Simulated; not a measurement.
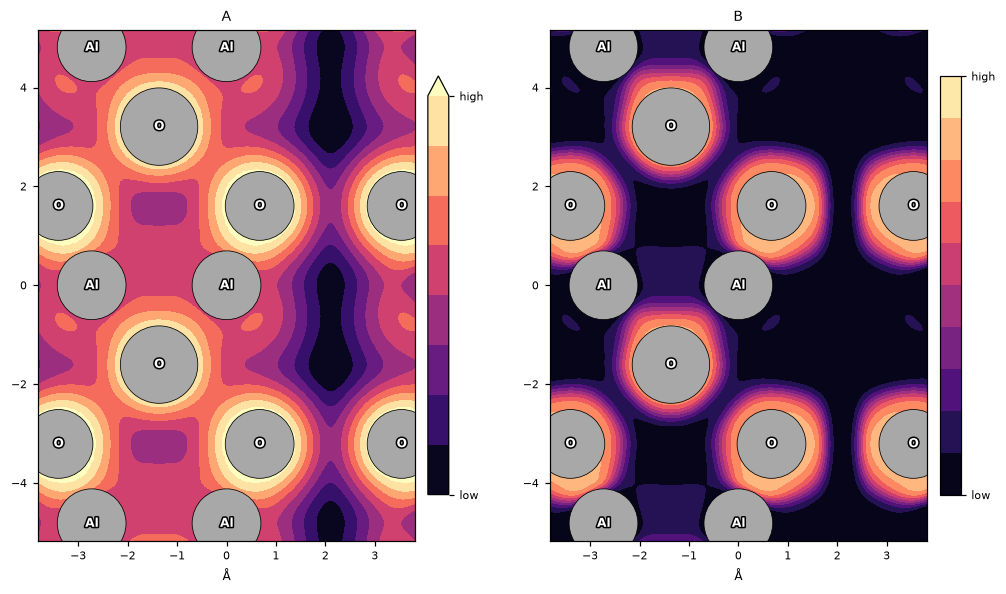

Al2O3: 2 fields on the (110) plane of the conventional cell, with unlabelled colour scales. Grey discs cover the atomic cores.

Space group P-6m2; a cell that goes back to a database of computed crystals (as listed there, or changed since), not necessarily the ambient phase; not relaxed (largest force 0.4 eV/Å); computed pressure about 8 GPa in this cell.

Level of theory: DFT LDA+D3(BJ), scalar-relativistic, plane waves, PAW.

> Which field does each panel show? The fields are: electron localisation function and valence pseudo-density.

Panel A: valence pseudo-density. Panel B: electron localisation function. From the grid: Al–O (1.74 Å): ρ at the midpoint is about 0.83 e/Å³; the ELF peaks at about 0.85 in the valence shell of O, 0.6 Å from its nucleus, and is about 0.80 at the midpoint.

Cost: the LDA+D3(BJ) single point behind this (5 atoms in its input) needed 5.5 s on one thread of Intel Xeon Platinum 8259CL (Skylake/Cascade Lake), with a peak memory of 0.39 GiB. The host was shared with other jobs. The program was a development build.
